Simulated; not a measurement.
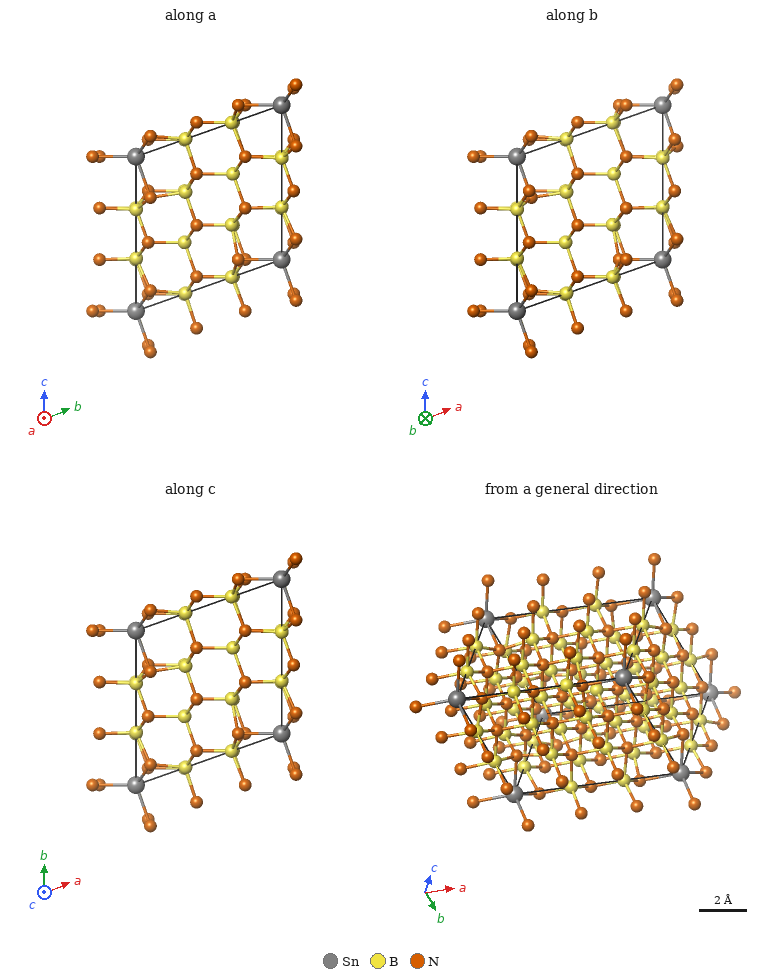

Drawn in the ball-and-stick manner and seen along the a axis, along the b axis, along the c axis and from a general direction. Atoms at the boundary of the simulation cell (the box) are drawn once for each face, edge or corner they touch. Some atoms of the next cells are drawn as well.

The composition is SnB$_{26}$N$_{27}$.

**To which atoms is each Sn bonded?**

Four N in a tetrahedral arrangement at about 1.9 Å.

**What is B bonded to?**

Each B has four N in a distorted tetrahedral arrangement at about 1.5 to 1.6 Å.

**What extended units do the bonds make?**

The bonds build a three-dimensional framework.

Starting structure: a structure as deposited in the Crystallography Open Database, repeated into a supercell with a point defect put in. The atoms were relaxed in a fixed cell with DFT, PBE, plane-wave PAW, scalar-relativistic.

At this level of theory the cell isn't at rest (compressed, at 26 GPa), so its distances can differ from those at equilibrium, the more so the softer the solid.

Cost: the run behind this (54 atoms in its input) took 47 s of wall time on one thread of AMD EPYC 9R45 (Zen 5). Launch command: `dft run input.yaml --threads 1 --pin off --max-ram 3072MiB --backend cpu --events-out ev --progress --plain --runs-dir out`. The host was shared, and the program was a development build.
